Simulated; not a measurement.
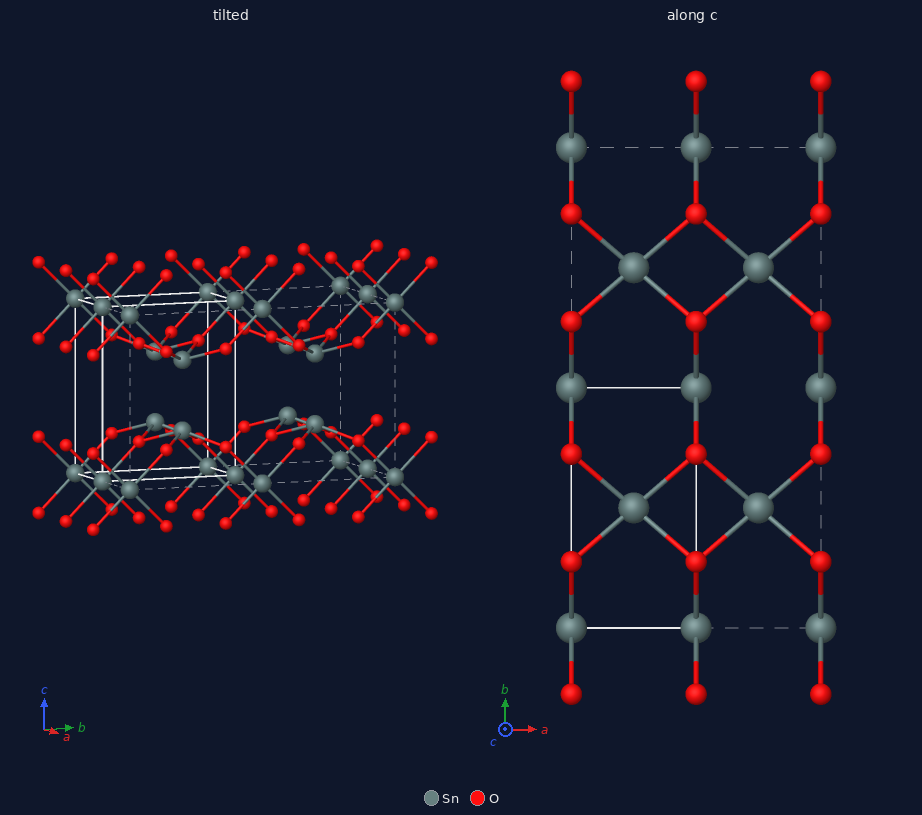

We look at a ball-and-stick model of the crystal slightly off an axis and along the c axis. A block of 2×2×1 cells is shown, with one conventional unit cell in solid outline. Some neighbours outside the box are added. Cell: a = 3.069 Å, b = 5.909 Å, c = 7.286 Å, α = 90.00°, β = 90.00°, γ = 90.00°.

Write a short crystallographic description.

- It has the composition Sn3O4.
- Space group: Pmmm (No. 47). Lattice: primitive orthorhombic.
- It has 7 atoms to the cell (3 Sn, 4 O).
- Around each Sn lie four O at about 2.1 to 2.3 Å. O is coordinated by three Sn at about 2.1 to 2.3 Å. Some metal-metal contacts may not be counted.
- The contacts within bonding distance build Sn3O4 layers parallel to (001).

The initial geometry was a structure listed in the Materials Project. It was relaxed at fixed volume with DFT PBE, scalar-relativistic, plane waves, PAW.

Timing: the PBE fixed-volume relaxation behind this (14 atoms in its input) needed 6 min of wall time on 4 threads of Intel Xeon at 2.5 GHz (Skylake/Cascade Lake), with a peak memory of 1.6 GiB. The host was shared with other jobs. The program was a development build.
